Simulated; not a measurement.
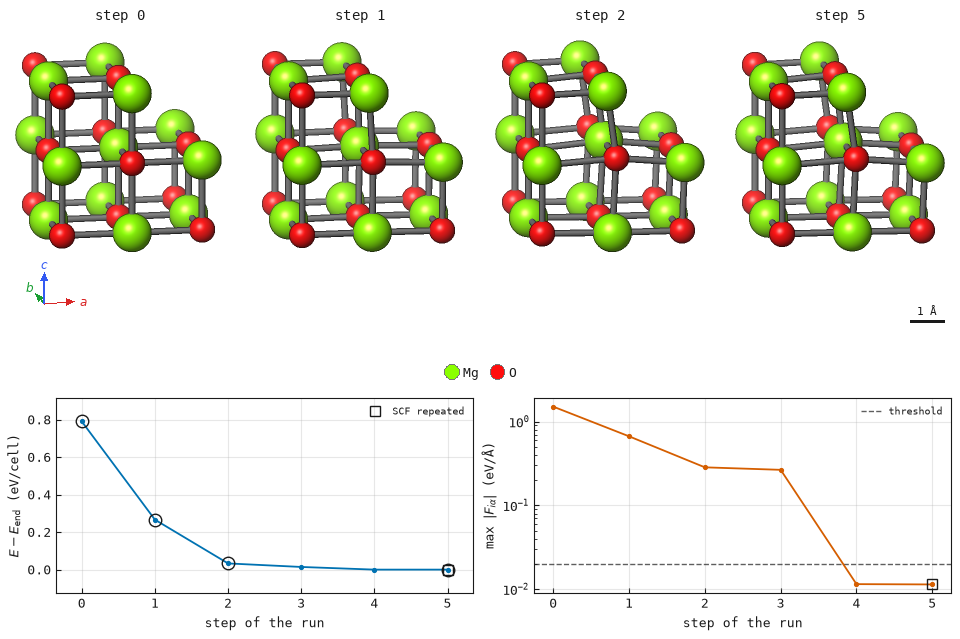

Frames of a constrained relaxation of a slab of composition MgO (cut from the Fm-3m phase), marked on the history of the run. A ball-and-stick model of the atoms within 4.2 Å of the atom that moves most (axes of the 1 × 2 repeat of the cell, outlined in the plane, without the vacuum (origin shifted)), seen slightly off an axis.

Case: stripe over 1.5 of 3 cells, two steps. 12 atoms are held fixed.

Level of theory: DFT PBE, scalar-relativistic, plane waves, PAW. Settings: plane-wave cutoff 420 eV; k-point mesh 2 × 6 × 1; occupations gaussian; smearing width 0.05 eV; no spin polarisation; dipole correction; atoms relaxed in a fixed cell; force threshold 0.02 eV/Å; at most 45 steps.

### What happens along the run?

The largest moves, 0.21 Å, are those of Mg atoms. By element the largest moves are Mg 0.21 Å, O 0.17 Å. The lattice vectors keep their values. Near-neighbour distances that change, for instance: Mg–O 2.127 → 1.959 Å, Mg–O 2.127 → 2.268 Å, Mg–O 2.127 → 2.229 Å, Mg–O 2.127 → 2.026 Å. Among the angles between lasting bonds that change: O–Mg–O 90.0° → 102.0°, O–Mg–O 180.0° → 170.0°, O–Mg–O 180.0° → 171.0°. The energy falls by 0.790 eV per cell of the calculation in 4 accepted moves (5 points after the start). The largest force component left free by the constraints goes from 1.5 to 0.011 eV/Å. 1 step only repeated the SCF at the same geometry. From step 0 to 1: Mg atoms move most (0.09 Å), energy −0.524 eV per cell of the calculation. From step 1 to 2: Mg atoms move most (0.20 Å), energy −0.233 eV per cell of the calculation. From step 2 to 5: Mg atoms move most (0.05 Å), energy −33.1 meV per cell of the calculation.

| step | E − E(0), meV/atom | largest force component, eV/Å | note |
| --- | --- | --- | --- |
| 0 | 0.00 | 1.5096 |  |
| 1 | -12.47 | 0.6677 |  |
| 2 | -18.03 | 0.2848 |  |
| 3 | -18.47 | 0.2658 |  |
| 4 | -18.81 | 0.0115 |  |
| 5 | -18.81 | 0.0114 | same geometry, SCF repeated |

Run time: a run of the PBE relaxation behind this (42 atoms in its input) took 3.5 min of wall time on 4 threads of Intel Xeon Platinum 8488C (Sapphire Rapids), with a peak memory of 4.2 GiB. Launch command: `dft run input.yaml --threads 4 --pin off --max-ram 11264MiB --backend cpu --events-out ev --progress --plain --runs-dir out`. The host was shared, so the time is rough. The program was a development build.
